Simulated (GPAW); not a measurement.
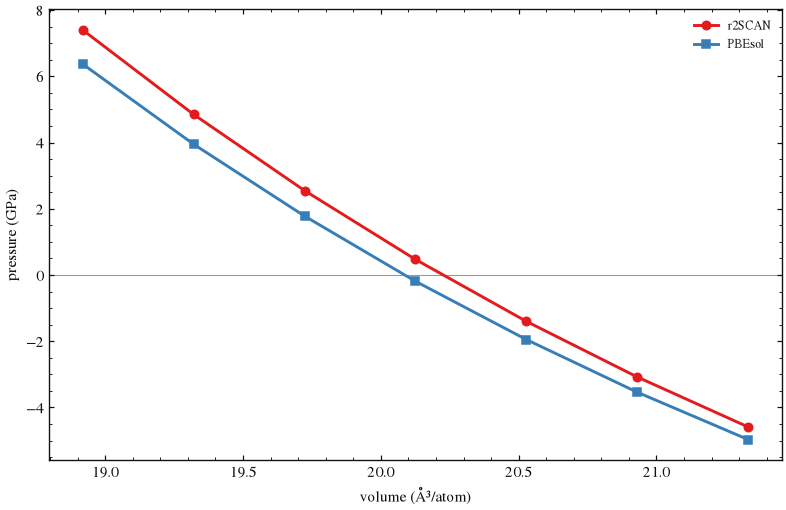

The figure shows the pressure against volume, with one curve for each functional, for Si (space group P6_3/mmc).

Method: PAW DFT in plane waves, on a grid or in atomic orbitals, no spin polarisation; energies at scaled volumes of the given cell, shape and fractions fixed, counted from the fit's minimum, third-order Birch-Murnaghan fit (GPAW 26.7.0). All runs: no spin polarisation.

occupations Fermi–Dirac; smearing width 0.05 eV; wave cutoff 600 eV.

Settings that differ: r2SCAN: k mesh 7×7×4, potentials GPAW-PAW-data-sets-(gpaw-data-1.2.1); PBEsol: k mesh 8×8×4, potentials PAW-data-sets-made-by gpaw-setup-for-the-functional.

Order the curves by fitted equilibrium volume, smallest first.

Answer. PBEsol 20.086, r2SCAN 20.225 Å³/atom.

Order the curves by fitted bulk modulus, smallest first.

Answer. PBEsol 93.7, r2SCAN 96.3 GPa.

For r2SCAN: what does the pressure do across the range?

Answer. It falls from 7.40 GPa at volume 18.92 Å³/atom to −4.59 GPa at 21.33 Å³/atom, and changes sign near 20.23 Å³/atom.

Note: the atomic fractions, and in a volume scan the shape, are frozen while scaling, which makes layered, chain and framework solids too stiff.

Wall time of the runs with 4 atoms in the input: r2SCAN equation of state, 1.7 min on 4 MPI ranks of Intel Xeon Platinum 8488C (Sapphire Rapids); PBEsol equation of state, 7.4 min on one thread of Intel Xeon at 2.5 GHz (Skylake/Cascade Lake). Each time covers all that its run computed. The hosts were shared with other jobs, which can slow a run.
